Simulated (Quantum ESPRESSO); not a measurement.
**Electronic-structure run of Ti3Al (part 2 of 2)**

Continued. System: Ti3Al (P-6m2, 4 atoms in the cell). Method: Kohn-Sham DFT of a periodic cell, PBEsol, GBRV 1.5 PBEsol, no spin polarisation (Quantum ESPRESSO 7.5); cutoff 612.26 eV, 10×10×3 k-mesh, fermi-dirac of 0.05 eV. The structure derives from a Materials Project entry.

Geometry of the input (Å; fractional positions):
```
2.9275  0.0000  0.0000
-1.4638  2.5353  0.0000
0.0000  0.0000  9.2264
Ti 0.3333  0.6667  0.2494
Ti 0.3333  0.6667  0.7506
Ti 0.6667  0.3333  0.0000
Al 0.6667  0.3333  0.5000
```

## The program's output, continued
```
     iteration # 12     ecut=    45.00 Ry     beta= 0.50
     Davidson diagonalization with overlap
     ethr =  2.51E-08,  avg # of iterations =  2.0

     negative rho (up, down):  1.592E-03 0.000E+00

     total energy              =    -364.13757448 Ry
     estimated scf accuracy    <       0.00000123 Ry

     iteration # 13     ecut=    45.00 Ry     beta= 0.50
     Davidson diagonalization with overlap
     ethr =  3.16E-09,  avg # of iterations =  2.4

     negative rho (up, down):  1.591E-03 0.000E+00

     total energy              =    -364.13757453 Ry
     estimated scf accuracy    <       0.00000016 Ry

     iteration # 14     ecut=    45.00 Ry     beta= 0.50
     Davidson diagonalization with overlap
     ethr =  4.02E-10,  avg # of iterations =  3.1

     negative rho (up, down):  1.591E-03 0.000E+00

     End of self-consistent calculation

          k = 0.0000 0.0000 0.0000 (  2335 PWs)   bands (ev):

   -44.7677 -44.7181 -44.6585 -21.3985 -21.1457 -20.8524 -20.8190 -20.8190
   -20.7776 -20.7776 -20.7399 -20.7399   3.2701   6.6415   6.8906   9.2424
    10.9440  12.1845  12.4454  12.5305  12.5306  12.6219  12.6219  12.9318
    12.9318  13.8018  13.8018  14.4195

          k = 0.0000 0.0000 0.1529 (  2329 PWs)   bands (ev):

   -44.7677 -44.7181 -44.6584 -21.3994 -21.1440 -20.8533 -20.8190 -20.8190
   -20.7776 -20.7776 -20.7399 -20.7399   3.3007   6.0334   7.8765   8.9008
    10.7533  12.1498  12.4749  12.5332  12.5333  12.6161  12.6161  12.9388
    12.9388  13.7831  13.7831  14.4521

          k = 0.0000 0.1670 0.0000 (  2331 PWs)   bands (ev):

   -44.7582 -44.7109 -44.6536 -21.3818 -21.1465 -20.8811 -20.8611 -20.8333
   -20.7988 -20.7884 -20.7843 -20.7473   3.4989   6.8900   7.1437   9.4703
    10.9684  11.8817  12.2505  12.3788  12.5386  12.7059  12.7632  12.8500
    13.1037  13.7046  13.7130  14.3385

          k = 0.0000 0.1670 0.1529 (  2334 PWs)   bands (ev):

   -44.7581 -44.7109 -44.6536 -21.3826 -21.1449 -20.8819 -20.8611 -20.8333
   -20.7990 -20.7885 -20.7842 -20.7473   3.5262   6.3064   8.1030   9.1259
    10.7647  11.8644  12.2565  12.5157  12.5232  12.7095  12.7579  12.8628
    13.1119  13.5672  13.6884  14.4162

          k = 0.0000 0.3340 0.0000 (  2338 PWs)   bands (ev):

   -44.7325 -44.6919 -44.6413 -21.3382 -21.1632 -20.9807 -20.9673 -20.8870
   -20.8695 -20.8284 -20.8166 -20.7675   4.1726   7.5685   7.8390  10.0138
    10.7903  11.5920  11.7491  12.0678  12.2886  12.6568  12.9797  13.1441
    13.5698  13.5802  13.7063  14.2938

          k = 0.0000 0.3340 0.1529 (  2336 PWs)   bands (ev):

   -44.7324 -44.6919 -44.6413 -21.3389 -21.1620 -20.9813 -20.9672 -20.8867
   -20.8695 -20.8288 -20.8167 -20.7675   4.1915   7.0706   8.6843   9.6573
    10.7187  11.4103  11.7886  12.1931  12.4180  12.7681  12.9733  13.1562
    13.2220  13.5910  13.6706  14.3793

          k = 0.0000 0.5009 0.0000 (  2356 PWs)   bands (ev):

   -44.6988 -44.6683 -44.6279 -21.2960 -21.2335 -21.0965 -21.0951 -20.9615
   -20.9124 -20.8596 -20.8513 -20.7939   5.2564   8.4360   8.7396  10.3279
    10.4254  11.3043  11.3341  11.7628  12.3339  12.4613  12.8558  13.4613
    13.5939  14.1998  14.2754  14.5287

          k = 0.0000 0.5009 0.1529 (  2355 PWs)   bands (ev):

   -44.6988 -44.6684 -44.6279 -21.2964 -21.2330 -21.0964 -21.0958 -20.9609
   -20.9124 -20.8600 -20.8513 -20.7939   5.2652   8.1345   9.2752   9.9461
    10.5808  11.1031  11.4643  11.7661  12.3618  12.5487  12.8354  13.4664
    13.5123  14.1529  14.2868  14.6083

          k = 0.0000 0.6679 0.0000 (  2364 PWs)   bands (ev):

   -44.6686 -44.6492 -44.6198 -21.3274 -21.3177 -21.2042 -21.1195 -20.9778
   -20.9462 -20.8953 -20.8792 -20.8159   6.6906   9.0092   9.2904  10.0765
    10.3978  10.6223  11.0820  11.3564  12.5654  12.6708  12.6745  13.4671
    13.8894  14.6827  14.9732  15.0336

          k = 0.0000 0.6679 0.1529 (  2366 PWs)   bands (ev):

   -44.6685 -44.6492 -44.6198 -21.3271 -21.3178 -21.2040 -21.1203 -20.9770
   -20.9462 -20.8956 -20.8792 -20.8159   6.6894   9.0376   9.4062   9.7863
    10.4232  10.8117  10.8877  11.4604  12.5946  12.6459  12.6506  13.5499
    13.9963  14.6068  14.9737  15.1291

          k = 0.0000-0.8349 0.0000 (  2364 PWs)   bands (ev):

   -44.6553 -44.6419 -44.6185 -21.3677 -21.3459 -21.2456 -21.1019 -20.9784
   -20.9589 -20.9153 -20.8898 -20.8244   8.2715   8.3461   9.3520   9.6114
    10.2550  10.4917  11.0594  11.3134  12.6035  12.7009  12.8310  13.4398
    14.1525  14.7968  15.0957  15.2468

          k = 0.0000-0.8349 0.1529 (  2366 PWs)   bands (ev):

   -44.6553 -44.6419 -44.6185 -21.3675 -21.3461 -21.2454 -21.1027 -20.9776
   -20.9589 -20.9155 -20.8898 -20.8244   8.2493   8.3684   9.4224   9.5922
    10.1395  10.6671  10.7461  11.5316  12.5723  12.6913  12.7672  13.5315
    14.2095  14.7084  15.2483  15.3620

          k = 0.1446 0.2505 0.0000 (  2340 PWs)   bands (ev):

   -44.7405 -44.6978 -44.6450 -21.3514 -21.1544 -20.9461 -20.9263 -20.8888
   -20.8297 -20.8258 -20.8058 -20.7688   3.9502   7.3570   7.6214   9.8701
    10.8850  11.6480  11.8720  12.1632  12.3187  12.7055  12.9669  13.0159
    13.4390  13.4791  13.7765  14.2671

          k = 0.1446 0.2505 0.1529 (  2330 PWs)   bands (ev):

   -44.7405 -44.6978 -44.6450 -21.3521 -21.1530 -20.9467 -20.9262 -20.8887
   -20.8296 -20.8260 -20.8059 -20.7688   3.9717   6.8273   8.5131   9.5165
    10.7498  11.5316  11.8947  12.2791  12.4721  12.7483  12.9298  13.0279
    13.2747  13.4658  13.6604  14.3632

          k = 0.1446 0.4174 0.0000 (  2352 PWs)   bands (ev):

   -44.7108 -44.6765 -44.6322 -21.3054 -21.1946 -21.0515 -21.0418 -20.9597
   -20.8826 -20.8680 -20.8302 -20.8020   4.8297   8.1583   8.4532  10.3854
    10.5485  11.3678  11.5221  11.9099  12.1252  12.4605  12.9619  13.3064
    13.3757  14.0302  14.1403  14.3134

          k = 0.1446 0.4174 0.1529 (  2352 PWs)   bands (ev):

   -44.7107 -44.6765 -44.6322 -21.3059 -21.1937 -21.0521 -21.0416 -20.9593
   -20.8825 -20.8682 -20.8304 -20.8020   4.8422   7.7622   9.1435   9.9797
    10.6755  11.2491  11.4413  11.9156  12.3326  12.5315  12.9119  13.1538
    13.3749  13.9910  14.0920  14.5282

          k = 0.1446 0.5844 0.0000 (  2355 PWs)   bands (ev):

   -44.6784 -44.6551 -44.6218 -21.2903 -21.2771 -21.1568 -21.1165 -20.9929
   -20.9304 -20.9131 -20.8589 -20.8318   6.0933   8.9568   9.2729  10.3495
    10.3906  11.0180  11.2225  11.5408  12.2464  12.3468  12.7166  13.3705
    13.5941  14.5120  14.5657  14.7074

          k = 0.1446 0.5844 0.1529 (  2360 PWs)   bands (ev):

   -44.6784 -44.6552 -44.6218 -21.2904 -21.2767 -21.1566 -21.1173 -20.9925
   -20.9301 -20.9133 -20.8590 -20.8318   6.0966   8.8241   9.5616   9.9987
    10.5655  11.0276  11.2684  11.4326  12.2832  12.4243  12.6557  13.3088
    13.7103  14.3172  14.7429  15.0287

          k = 0.1446 0.7514 0.0000 (  2349 PWs)   bands (ev):

   -44.6554 -44.6419 -44.6184 -21.3433 -21.3241 -21.2243 -21.1013 -21.0095
   -20.9509 -20.9464 -20.8823 -20.8495   7.6518   9.0758   9.5003   9.8872
    10.4007  10.5771  11.0720  11.3095  12.1476  12.4387  12.8190  13.4891
    13.8886  14.6910  14.7284  15.1038

          k = 0.1446 0.7514 0.1529 (  2364 PWs)   bands (ev):

   -44.6554 -44.6419 -44.6183 -21.3431 -21.3243 -21.2241 -21.1021 -21.0092
   -20.9505 -20.9466 -20.8824 -20.8494   7.6470   9.1338   9.5271   9.8060
    10.3073  10.6979  10.8946  11.4114  12.2728  12.5105  12.6854  13.2992
    14.1909  14.5206  14.8534  15.1946

          k = 0.2892 0.5009 0.0000 (  2370 PWs)   bands (ev):

   -44.6821 -44.6574 -44.6227 -21.2776 -21.2437 -21.1321 -21.1028 -21.0087
   -20.9350 -20.9117 -20.8621 -20.8512   5.8915   8.9629   9.3146  10.3088
    10.7116  10.9106  11.4387  11.8546  11.9523  12.1366  12.6620  13.0829
    13.4667  14.4370  14.5095  14.6403

          k = 0.2892 0.5009 0.1529 (  2364 PWs)   bands (ev):

   -44.6821 -44.6574 -44.6227 -21.2778 -21.2433 -21.1319 -21.1036 -21.0083
   -20.9352 -20.9114 -20.8620 -20.8514   5.8967   8.7557   9.6973  10.1359
    10.7637  10.9770  11.2506  11.6734  12.1173  12.2664  12.5283  13.2091
    13.3872  14.1459  14.7442  15.0623

          k = 0.2892 0.6679 0.0000 (  2366 PWs)   bands (ev):

   -44.6556 -44.6419 -44.6182 -21.2909 -21.2819 -21.1900 -21.0980 -21.0534
   -20.9985 -20.9485 -20.8987 -20.8778   7.2993   9.6024   9.8782  10.4640
    10.4720  10.6902  11.2520  11.3487  11.8600  11.8843  12.3783  13.2139
    13.7946  14.4392  14.5047  14.8210

          k = 0.2892 0.6679 0.1529 (  2367 PWs)   bands (ev):

   -44.6556 -44.6419 -44.6182 -21.2906 -21.2820 -21.1898 -21.0987 -21.0532
   -20.9988 -20.9482 -20.8985 -20.8779   7.2985   9.6378   9.8939  10.2449
    10.6621  10.7595  11.0953  11.2920  11.8940  12.0717  12.2930  13.1928
    13.7899  14.0180  14.8502  15.1219

          k = 0.2892 0.8349 0.0000 (  2364 PWs)   bands (ev):

   -44.6431 -44.6360 -44.6189 -21.3118 -21.2902 -21.2036 -21.0814 -21.0787
   -21.0266 -20.9666 -20.9058 -20.8920   8.8299   8.9611   9.8873  10.1391
    10.5020  10.9744  11.0911  11.1941  11.5674  11.7757  12.4616  13.4179
    13.9855  14.3857  14.4766  15.0934

          k = 0.2892 0.8349 0.1529 (  2367 PWs)   bands (ev):

   -44.6430 -44.6360 -44.6188 -21.3116 -21.2904 -21.2034 -21.0821 -21.0785
   -21.0269 -20.9663 -20.9055 -20.8921   8.8171   8.9745   9.9940  10.0991
    10.4201  10.7882  11.1061  11.2322  11.7331  11.9927  12.2729  13.2920
    13.9697  14.2002  14.7216  15.1390

          k = 0.4338 0.7514 0.0000 (  2376 PWs)   bands (ev):

   -44.6372 -44.6337 -44.6202 -21.2700 -21.2539 -21.1967 -21.1092 -21.0939
   -21.0588 -21.0053 -20.9200 -20.8977   8.7758  10.1319  10.1841  10.2199
    10.4792  10.7606  10.8390  11.3034  11.4567  11.5224  12.0111  13.3125
    14.0653  14.3311  14.3547  14.7794

          k = 0.4338 0.7514 0.1529 (  2364 PWs)   bands (ev):

   -44.6372 -44.6337 -44.6202 -21.2698 -21.2540 -21.1966 -21.1090 -21.0941
   -21.0597 -21.0052 -20.9195 -20.8977   8.7745  10.0854  10.2016  10.2954
    10.5388  10.6218  10.9052  11.0466  11.6176  11.7389  11.9046  13.3513
    13.7010  14.0557  14.8358  15.0339

     the Fermi energy is    11.7138 ev

!    total energy              =    -364.13757455 Ry
     estimated scf accuracy    <          5.2E-10 Ry
     smearing contrib. (-TS)   =      -0.00210354 Ry
     internal energy E=F+TS    =    -364.13547101 Ry

     The total energy is F=E-TS. E is the sum of the following terms:
     one-electron contribution =    -198.70239008 Ry
     hartree contribution      =     111.20816120 Ry
     xc contribution           =     -57.83027282 Ry
     ewald contribution        =    -218.81096931 Ry

     convergence has been achieved in  14 iterations

     negative rho (up, down):  1.591E-03 0.000E+00

     Forces acting on atoms (cartesian axes, Ry/au):

     atom    1 type  1   force =     0.00000000    0.00000000   -0.00306157
     atom    2 type  1   force =     0.00000000    0.00000000    0.00306157
     atom    3 type  1   force =     0.00000000    0.00000000    0.00000000
     atom    4 type  2   force =     0.00000000    0.00000000    0.00000000

     Total force =     0.004330     Total SCF correction =     0.000031

     Computing stress (Cartesian axis) and pressure

     negative rho (up, down):  1.591E-03 0.000E+00
          total   stress  (Ry/bohr**3)                   (kbar)     P=      -34.74
  -0.00023948   0.00000000   0.00000000          -35.23        0.00        0.00
   0.00000000  -0.00023948   0.00000000            0.00      -35.23        0.00
   0.00000000   0.00000000  -0.00022943            0.00        0.00      -33.75

=------------------------------------------------------------------------------=
   JOB DONE.
=------------------------------------------------------------------------------=
```

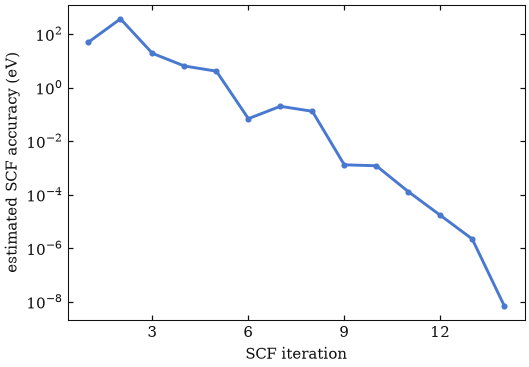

Convergence of the self-consistent field: estimated SCF accuracy against the iteration. The field takes 14 iterations in all.

## Summary

```tsv
quantity	value
outcome	converged
space group (tolerance 0.01 Å)	P-6m2 (187)
electrons treated	39
free energy	−4954.3441 eV
Fermi energy	11.714 eV
gap on the k-point mesh	none (metallic)
pressure	−3.47 GPa
largest force (length of the vector)	0.079 eV/Å
wall time	94 s (CPU time 3.1 min)
peak memory	0.38 GiB
```

Notes on the run: negative rho.

Hardware: 2 MPI ranks of AMD EPYC 7R43 (Zen 3). The host was shared with other jobs.
